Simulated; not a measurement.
GaAs: geometry relaxation (part 2 of 3)

Continued. System: GaAs (slab, 16 atoms in the cell). Method: DFT PBE, scalar-relativistic, plane waves, PAW, no spin polarisation; cutoff 420 eV, 2×3×1 k-mesh, Gaussian smearing of 0.05 eV. The structure derives from an entry of the Crystallography Open Database. The input holds or restrains some coordinates. It belongs to a series of runs on one base structure; here: clean slab, lower planes held.

Geometry of the input (Å; fractional positions):
```
8.1252  0.0000  0.0000
0.0000  5.7454  0.0000
0.0000  0.0000  22.0939
Ga 0.2500  0.5000  0.3621
Ga 0.7500  0.5000  0.3621
As 0.5000  0.2500  0.3621
As 0.0000  0.2500  0.3621
Ga 0.5000  0.0000  0.4540
Ga 0.0000  0.0000  0.4540
As 0.7500  0.7500  0.4540
As 0.2500  0.7500  0.4540
Ga 0.7500  0.5000  0.5460
Ga 0.2500  0.5000  0.5460
As 0.0000  0.2500  0.5460
As 0.5000  0.2500  0.5460
Ga 0.0000  0.0000  0.6379
Ga 0.5000  0.0000  0.6379
As 0.2500  0.7500  0.6379
As 0.7500  0.7500  0.6379
```

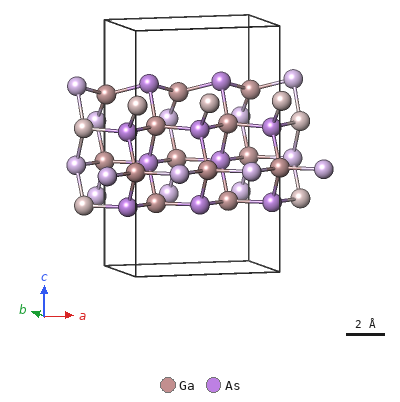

Figure 1. The geometry at step 6 of the log (ball-and-stick view of the cell of the calculation, with the vacuum cut short, seen slightly off an axis; neighbours outside the cell are drawn fainter).

Log, continued
```
SCF iter   1: F=—  HF=-69114.010461 eV  |F-HF|=—  |Δ(HF+E_count)|=         —  Δρ=1.89e-3  dr2=2.16e-2  ethr=1.17e-4  p=0.006 e·Å  D=1.04e-3 V/Å  ΔV_dip=-0.02 eV  dr2_dipole=2.52e-3  V_vac-E_F(+/−)=4.49/4.52 eV  ⟨swp⟩=4.0  Hψ=980  notcnv=0  defer=69
efield: sawtooth ramp at fractional position 0.9800 (handed on by an earlier solve), width 0.0400; the density the first Hamiltonian is built on has a dipole p = 0.006 e·Å; the dipole correction subtracts the counter field D = 1.04e-3 V/Å, which shifts the + side's vacuum level by -0.02 eV against the − side's; the planar-averaged density in the ramp window peaks in size at 5.7e-6 e/Å³
preconditioner: auto → Resta (q_TF=auto, 2.115 Å⁻¹)  ε∞=2.0  [insulator: Δε(μ)=0.640 eV  Ē_g=13.830 eV  σ=0.050 eV  W_gap=1.00  n_scr=160 (ndim 8)  ℏωp=13.9 eV  f_vac=0.594  D(μ)=0.00/eV (n_scr^D=0)  ε∞_Penn≈2.0  vacuum switching on, ρ_ref=1.4e-2 e/Å³]
SCF iter   2: F=—  HF=-69114.012864 eV  |F-HF|=—  |Δ(HF+E_count)|=   2.40e-3  Δρ=1.06e-3  dr2=4.28e-2  ethr=9.65e-6  p=-0.038 e·Å  D=-6.70e-3 V/Å  ΔV_dip=0.15 eV  dr2_dipole=1.95e-2  V_vac-E_F(+/−)=4.59/4.44 eV  ⟨swp⟩=2.0  Hψ=693  notcnv=0  defer=67
SCF iter   3: F=—  HF=-69114.012582 eV  |F-HF|=—  |Δ(HF+E_count)|=   2.83e-4  Δρ=7.55e-4  dr2=3.67e-2  ethr=9.65e-6  p=0.029 e·Å  D=5.03e-3 V/Å  ΔV_dip=-0.11 eV  dr2_dipole=1.83e-2  V_vac-E_F(+/−)=4.44/4.55 eV  ⟨swp⟩=2.2  Hψ=581  notcnv=0  defer=67
SCF iter   4: F=—  HF=-69114.009142 eV  |F-HF|=—  |Δ(HF+E_count)|=   3.44e-3  Δρ=4.18e-4  dr2=3.08e-3  ethr=9.65e-6  p=0.003 e·Å  D=5.68e-4 V/Å  ΔV_dip=-0.01 eV  dr2_dipole=1.15e-3  V_vac-E_F(+/−)=4.51/4.52 eV  ⟨swp⟩=2.0  Hψ=528  notcnv=0  defer=67
SCF iter   5: F=—  HF=-69114.008925 eV  |F-HF|=—  |Δ(HF+E_count)|=   2.18e-4  Δρ=8.41e-5  dr2=1.01e-4  ethr=1.37e-6  p=-0.004 e·Å  D=-6.73e-4 V/Å  ΔV_dip=0.01 eV  dr2_dipole=2.61e-5  V_vac-E_F(+/−)=4.52/4.50 eV  ⟨swp⟩=1.8  Hψ=545  notcnv=0  defer=67
SCF iter   6: F=—  HF=-69114.008935 eV  |F-HF|=—  |Δ(HF+E_count)|=   1.06e-5  Δρ=2.52e-5  dr2=5.55e-6  ethr=4.50e-8  p=-0.005 e·Å  D=-9.04e-4 V/Å  ΔV_dip=0.02 eV  dr2_dipole=1.89e-7  V_vac-E_F(+/−)=4.52/4.50 eV  ⟨swp⟩=2.0  Hψ=587  notcnv=0  defer=67
SCF iter   7: F=-69114.008937 eV  HF=-69114.008937 eV  |F-HF|=2.55e-7  |Δ(HF+E_count)|=   1.57e-6  Δρ=9.64e-6  dr2=5.60e-7  ethr=1.85e-9  p=-0.005 e·Å  D=-9.29e-4 V/Å  ΔV_dip=0.02 eV  dr2_dipole=7.40e-9  V_vac-E_F(+/−)=4.52/4.50 eV  ⟨swp⟩=18.0  Hψ=5495  notcnv=0
SCF 5 converged in 7 iterations: F = -69114.008937 eV  dr2 = 5.60e-7
relax step   5: F+E_penalty+E_count = -69114.00893694 eV  Δ(F+E_penalty+E_count) = -1.213e-2 eV  max|allowed force component| = 2.545e-2 eV/Å  Δτ_max = 0.0648 Å  (7 SCF iters, dr2 threshold 4.15e-6 eV, accepted)
iter 1 solved again at ethr=2.50e-10 eV; its pass at ethr=3.10e-3 eV (dr2=5.60e-7 eV) is discarded
SCF iter   1: F=—  HF=-69114.008923 eV  |F-HF|=—  |Δ(HF+E_count)|=         —  Δρ=9.64e-6  dr2=5.60e-7  ethr=2.50e-10  p=-0.005 e·Å  D=-9.29e-4 V/Å  ΔV_dip=0.02 eV  dr2_dipole=7.34e-9  V_vac-E_F(+/−)=4.52/4.50 eV  ⟨swp⟩=1.0  Hψ=1280  notcnv=0
efield: sawtooth ramp at fractional position 0.9800 (handed on by an earlier solve), width 0.0400; the density the first Hamiltonian is built on has a dipole p = -0.005 e·Å; the dipole correction subtracts the counter field D = -9.29e-4 V/Å, which shifts the + side's vacuum level by +0.02 eV against the − side's; the planar-averaged density in the ramp window peaks in size at 5.7e-6 e/Å³
preconditioner: auto → Resta (q_TF=auto, 2.115 Å⁻¹)  ε∞=2.0  [insulator: Δε(μ)=0.644 eV  Ē_g=13.820 eV  σ=0.050 eV  W_gap=1.00  n_scr=160 (ndim 8)  ℏωp=13.9 eV  f_vac=0.594  D(μ)=0.00/eV (n_scr^D=0)  ε∞_Penn≈2.0  vacuum switching on, ρ_ref=1.4e-2 e/Å³]
SCF iter   2: F=—  HF=-69114.008937 eV  |F-HF|=—  |Δ(HF+E_count)|=   1.36e-5  Δρ=5.20e-6  dr2=2.53e-7  ethr=2.50e-10  p=-0.005 e·Å  D=-9.42e-4 V/Å  ΔV_dip=0.02 eV  dr2_dipole=3.51e-8  V_vac-E_F(+/−)=4.52/4.50 eV  ⟨swp⟩=2.0  Hψ=648  notcnv=0
SCF iter   3: F=—  HF=-69114.008937 eV  |F-HF|=—  |Δ(HF+E_count)|=   2.23e-7  Δρ=2.84e-6  dr2=9.53e-7  ethr=1.13e-10  p=-0.005 e·Å  D=-9.06e-4 V/Å  ΔV_dip=0.02 eV  dr2_dipole=4.81e-7  V_vac-E_F(+/−)=4.52/4.50 eV  ⟨swp⟩=2.0  Hψ=585  notcnv=0  recentre
SCF iter   4: F=—  HF=-69114.008937 eV  |F-HF|=—  |Δ(HF+E_count)|=   4.59e-8  Δρ=1.22e-6  dr2=1.38e-7  ethr=1.13e-10  p=-0.005 e·Å  D=-9.47e-4 V/Å  ΔV_dip=0.02 eV  dr2_dipole=5.76e-8  V_vac-E_F(+/−)=4.52/4.50 eV  ⟨swp⟩=2.0  Hψ=556  notcnv=0
SCF iter   5: F=-69114.008937 eV  HF=-69114.008937 eV  |F-HF|=1.09e-9  |Δ(HF+E_count)|=   8.21e-9  Δρ=5.27e-7  dr2=2.94e-9  ethr=4.46e-11  p=-0.005 e·Å  D=-9.37e-4 V/Å  ΔV_dip=0.02 eV  dr2_dipole=7.95e-12  V_vac-E_F(+/−)=4.52/4.50 eV  ⟨swp⟩=10.2  Hψ=3393  notcnv=0
SCF 6 converged in 5 iterations: F = -69114.008937 eV  dr2 = 2.94e-9
relax step   6: F+E_penalty+E_count = -69114.00893709 eV  Δ(F+E_penalty+E_count) = -1.466e-7 eV  max|allowed force component| = 2.538e-2 eV/Å  Δτ_max = 0.0000 Å  (5 SCF iters, accepted)
```

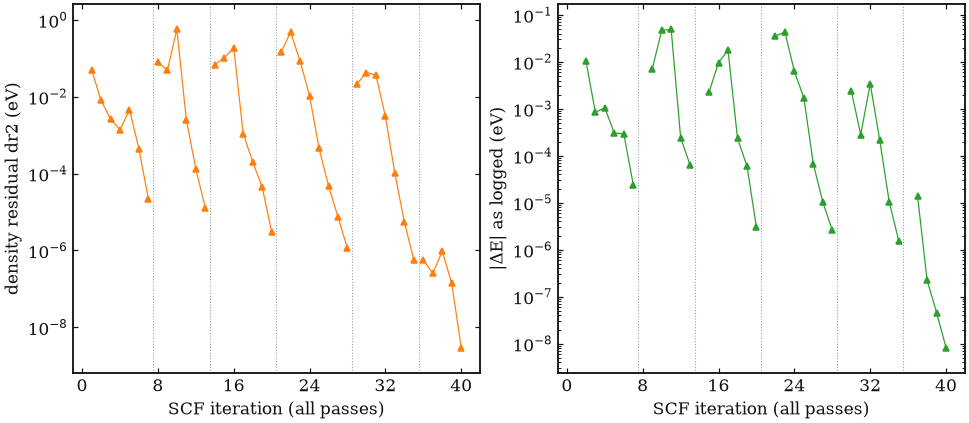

Figure 2. Convergence of the self-consistent field: density residual dr2 and size of the energy change against the SCF iteration. The dotted lines part the SCF passes of the relaxation: geometry steps, rejected trials and re-solves on a re-selected basis. The 6 passes take 5 to 8 iterations each, 40 in all.

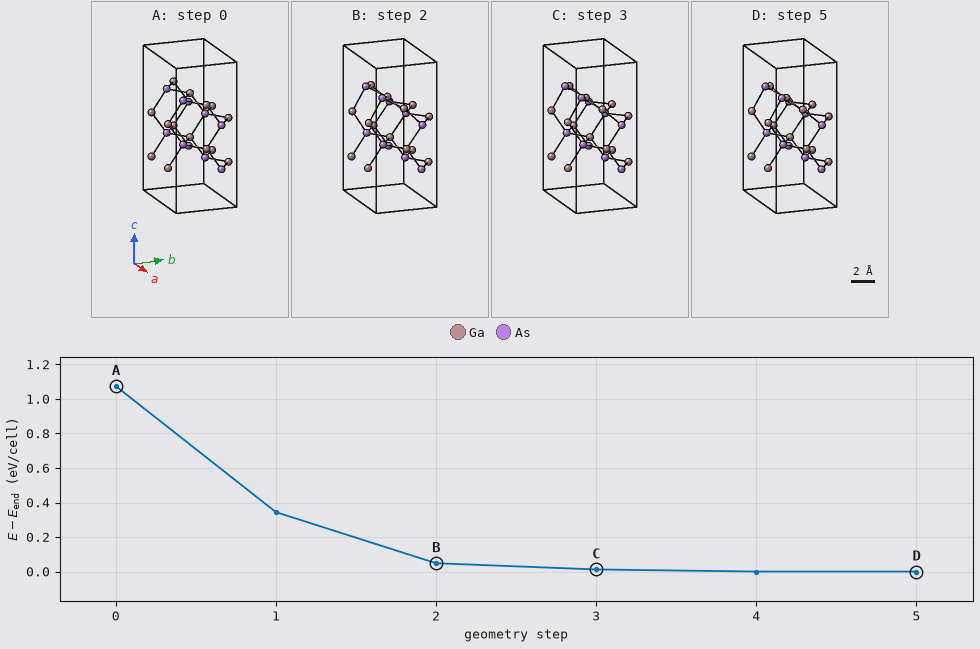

Figure 3. Frames of the restrained relaxation (ball-and-stick view of the cell of the calculation, with the vacuum cut short (origin shifted), seen slightly off an axis) above the curves, on which the letters mark them (the first geometry is step 0 here and step 1 in the log).

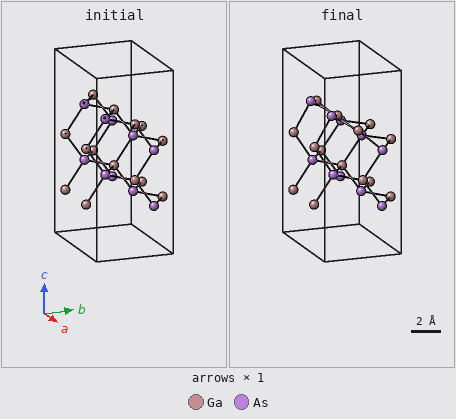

Figure 4. Before (left) and after (right) the restrained relaxation, at one scale (ball-and-stick view of the cell of the calculation, with the vacuum cut short (origin shifted), seen slightly off an axis). The red arrows give the displacements, at true length. The energy falls by 1.074 eV per cell of the calculation in 5 geometry steps. The largest force component left free by the constraints goes from 1.1 to 0.025 eV/Å. The largest moves, 0.53 Å, are those of Ga13 and Ga14. By element the largest moves are Ga 0.53 Å, As 0.27 Å. The lattice vectors keep their values. Among the contacts that change: As7–Ga9 2.488 → 2.574 Å, As11–Ga13 2.488 → 2.439 Å, Ga13–As15 2.488 → 2.456 Å, Ga5–As12 2.488 → 2.516 Å. Among the angles that change: Ga10–As15–Ga13 109.5° → 91.7°, Ga5–As12–Ga14 109.5° → 95.7°, As11–Ga13–As15 109.5° → 123.1°. (Atoms are counted from 1 in the order of the input.)

```
WARN: The output density's exchange-correlation potential varies sharply where the density is thin. Do not read a vacuum level from v_tot or v_xc, or from such a field of the output density. On a cell that repeats whose density bears no net charge and no dipole along the vacuum's axis use v_es (v_loc + v_h of the components); under efield.dipole_correction with no amplitude use v_es + v_field, which holds any external_charges[].barrier, or the levels of the report's work_function block, which leave it out; under a non-zero efield.amplitude the vacuum is tilted and has no level; on a cell that repeats and bears such a dipole with no correction it is tilted too, and efield.dipole_correction with no amplitude gives each side of its ramp a level where efield: is served; in a cell that repeats whose density bears a net charge (total_charge, or a fill off its count) it is curved and has none; of a slab under crystal.periodic whose density bears no net charge use v_es, which has a level on each side, short of where the two are joined; of another it falls or rises all the way out and has none; of a slab beside external_charges read slab_vacuum_level instead, which it has where they leave it neutral. The grid or the basis barely resolves most such structure, and the values can differ between equally converged runs; as a rule a tighter scf.convergence.dr2_threshold does not remove it. Where the density itself ripples (under the LDA too) a higher basis.ecutwfc lessens it. The files hold the spikes' plane waves up to the density's cutoff. Files: v_tot_of_output_density and the like, and their columns of v_z.tsv (output.write_potential); v_xc_of_output_density and the like, and their columns of v_comp_z.tsv (output.write_potential_components). Measured: with its Gaussian average of σ = 0.25 Å subtracted twice, the exchange-correlation potential is over 0.1 eV at 178 of the grid points where the equally averaged density (valence and model cores) is under 1e-3 e/Å³, and 0.232 eV at the most among them, at an averaged density of 9.7e-4 e/Å³. The input density's (outcome.potential() and, of a run that writes arrays, v_tot and v_xc) is over 0.1 eV, so measured, at 178 points of its own thin density, 0.232 eV at the most. See output.write_potential in the manual, Limitations
SCF converged after 5 iterations
Free energy (F): -69114.008937 eV
Harris-Foulkes:  -69114.008937 eV  (|F-HF|=1.09e-9)
Internal energy: -69114.008937 eV  (E = F + TS)
E sigma→0 (E₀):  -69114.008937 eV
Fermi energy:    0.002093 eV
Dipole field:    D = -0.000939 V/Å  (p = -0.005351 e·Å, saw-weighted, corrected)
Work function:   Φ+ = 4.5243 eV   Φ− = 4.5035 eV
Levels:          The Fermi level and band energies are counted from a zero that moves with the ramp; work functions are not
--- Per-component energies (eV) ---
  E_band       = -4333.642760
  E_kinetic    = 1736.067834
  E_local      = -179921.680352  (includes V_loc(G=0)·N_el)
  E_nonlocal   = -1972.459001
  E_hartree    = 89166.628716
  E_xc         = -1178.130901
  E_vxc        = -1085.640387  (∫ρ·V_xc dr)
  E_paw        = -30585.842099  (= ΣΔE_a)
  E_vpaw       = -1423.177504  (= ΣTr[D̂ρ^β])
  E_aug_tail   = -0.000884  (compensation charges beyond the density's cutoff)
  E_efield     = 0.000003  (sawtooth field / dipole correction)
  E_vefield    = -0.000079  (∫n·V_field dr)
  E_ewald      = 53641.407748
  E_smearing   = -0.000000  (= −TS)
  E_closure    = -0.000000  (closes the sum)
  Σ components = -69114.008937   (vs F -69114.008937, Δ=0.00e0)
--- Forces (eV/Å), atoms counted from 1 ---
  atom   1  Ga     0.00000000    -0.98994468     1.27354807
  atom   2  Ga     0.00000000    -0.98994468     1.27354807
  atom   3  As    -0.00000000     0.24231138    -1.29993064
  atom   4  As     0.00000000     0.24231138    -1.29993064
  atom   5  Ga     0.00000000     0.33969169     0.20596735
  atom   6  Ga     0.00000000     0.33969169     0.20596735
  atom   7  As     0.00000000     0.43143176    -0.21224839
  atom   8  As     0.00000000     0.43143176    -0.21224839
  atom   9  Ga     0.00000000    -0.01950128     0.00291793
  atom  10  Ga     0.00000000    -0.01950128     0.00291793
  atom  11  As     0.00000000    -0.00430390     0.02538384
  atom  12  As     0.00000000    -0.00430390     0.02538384
  atom  13  Ga     0.00000000     0.00588605    -0.00320076
  atom  14  Ga     0.00000000     0.00588605    -0.00320076
  atom  15  As     0.00000000    -0.00557391     0.00756296
  atom  16  As     0.00000000    -0.00557391     0.00756296
  max |Σ_I F_I| component: 5.77e-6 eV/Å
--- Band table (eV) ---
  k-point 0: bands = ["-35.3733", "-35.3730", "-35.3695", "-35.3694", "-35.3632", "-35.3631", "-35.3617", "-35.3616", "-35.3532", "-35.3529", "-35.3513", "-35.3511", "-35.3510", "-35.3509", "-35.3508", "-35.3500", "-35.3329", "-35.3319", "-35.3271", "-35.3269", "-35.0869", "-35.0861", "-35.0774", "-35.0771", "-35.0551", "-35.0547", "-35.0480", "-35.0480", "-35.0394", "-35.0390", "-34.8704", "-34.8697", "-34.8666", "-34.8663", "-34.7901", "-34.7900", "-34.7628", "-34.7625", "-34.7457", "-34.7453", "-15.1802", "-15.1696", "-15.1086", "-15.1077", "-15.1061", "-15.1008", "-15.0985", "-15.0893", "-15.0812", "-15.0776", "-15.0600", "-15.0554", "-15.0524", "-15.0426", "-15.0408", "-15.0137", "-15.0047", "-14.9980", "-14.9752", "-14.9737", "-14.9705", "-14.9665", "-14.9628", "-14.9583", "-14.9407", "-14.9405", "-14.9402", "-14.9397", "-14.9293", "-14.9272", "-14.8836", "-14.8665", "-14.8618", "-14.8600", "-14.8495", "-14.8239", "-14.8086", "-14.7998", "-14.7936", "-14.7805", "-12.2400", "-11.3402", "-10.8644", "-10.7668", "-10.4710", "-10.1974", "-10.1514", "-9.9344", "-6.5534", "-6.3758", "-6.3219", "-5.9388", "-5.7963", "-5.7168", "-4.3690", "-3.4570", "-3.2652", "-2.9407", "-2.9233", "-2.7022", "-2.4565", "-2.4451", "-2.4187", "-2.1213", "-2.0750", "-1.6760", "-1.4009", "-1.3462", "-0.7841", "-0.6552", "-0.5644", "-0.3200", "0.3242", "0.4363", "0.8585", "1.3791", "1.5892", "1.7829", "2.1112", "2.1424", "2.4871", "2.5048", "2.6478", "2.7941", "3.1236", "3.3706", "3.7547", "3.9516", "4.0391", "4.1662", "4.5906", "4.6032", "4.6707", "4.9957", "5.0806"]
  k-point 1: bands = ["-35.3733", "-35.3730", "-35.3695", "-35.3694", "-35.3632", "-35.3631", "-35.3618", "-35.3616", "-35.3532", "-35.3529", "-35.3513", "-35.3511", "-35.3510", "-35.3509", "-35.3508", "-35.3499", "-35.3329", "-35.3319", "-35.3271", "-35.3269", "-35.0869", "-35.0861", "-35.0774", "-35.0772", "-35.0551", "-35.0547", "-35.0480", "-35.0480", "-35.0394", "-35.0390", "-34.8704", "-34.8697", "-34.8666", "-34.8663", "-34.7901", "-34.7900", "-34.7628", "-34.7625", "-34.7457", "-34.7453", "-15.1853", "-15.1649", "-15.1101", "-15.1077", "-15.1050", "-15.0985", "-15.0969", "-15.0874", "-15.0809", "-15.0776", "-15.0598", "-15.0505", "-15.0480", "-15.0427", "-15.0427", "-15.0127", "-15.0003", "-14.9980", "-14.9852", "-14.9785", "-14.9683", "-14.9671", "-14.9641", "-14.9617", "-14.9411", "-14.9410", "-14.9405", "-14.9383", "-14.9281", "-14.9274", "-14.8894", "-14.8694", "-14.8651", "-14.8640", "-14.8491", "-14.8245", "-14.8082", "-14.7994", "-14.7932", "-14.7798", "-11.8801", "-11.1703", "-10.9123", "-10.7830", "-10.7039", "-10.5465", "-10.1653", "-9.8893", "-6.5324", "-6.3894", "-6.2963", "-6.1513", "-6.0501", "-5.7669", "-4.8556", "-3.6818", "-3.1188", "-3.0388", "-2.8166", "-2.6124", "-2.3316", "-2.0624", "-2.0510", "-1.9221", "-1.8494", "-1.4723", "-1.2968", "-1.1467", "-1.1203", "-0.8809", "-0.6324", "-0.4432", "0.3540", "0.3806", "1.1525", "1.2200", "1.3942", "2.0338", "2.2781", "2.3023", "2.4992", "2.8418", "2.9714", "3.3187", "3.3414", "3.8848", "4.0418", "4.2032", "4.5024", "4.6390", "4.6573", "4.8971", "5.0978", "5.1318", "5.4004"]
```

A run of the PBE relaxation behind this (16 atoms in its input) took 1.8 min (wall time) on 4 threads of Arm Neoverse V2, with a peak memory of 2.2 GiB. The command was `dft run input.yaml --threads 4 --pin off --max-ram 10240MiB --backend cpu --events-out ev --progress --plain --runs-dir out`. The host was shared, so the time is rough. The program was a development build.
